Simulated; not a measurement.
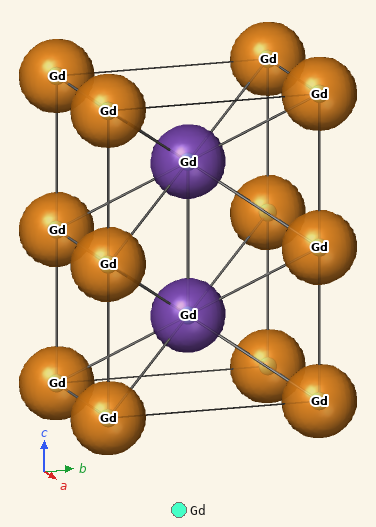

The picture shows: Gd. Isosurfaces of the magnetisation density (up minus down) at +0.3 (orange) and −0.3 e/Å³ (purple), seen slightly off an axis. Sticks mark near contacts.

Space group Fm-3m (the run itself found P4/mmm); a cell that goes back to a database of computed crystals (as listed there, or changed since), not necessarily the ambient phase; spin-polarised.

Computed with an electronic-structure code, DFT, PBE, PAW with the program's default frozen-core files, scalar-relativistic.

The density is the valence pseudo-density of a PAW calculation; it isn't the true density close to the nuclei.

Where is the spin, and how is it ordered?

Answer. The largest spin moments sit on Gd: +7.2 μB (×2) and −7.2 μB (×2) in one cell of 4 atoms: antiferromagnetic in this solution, which needn't be the ground state, with some nearest magnetic neighbours parallel and some opposed. The cell of the calculation (4 atoms) carries 0.0 μB of net spin moment.

Cost: the run behind this (4 atoms in its input) needed 74 s on 2 threads of Arm Neoverse V1, with a peak memory of 0.89 GiB. The host was shared with other jobs. The program was a development build.
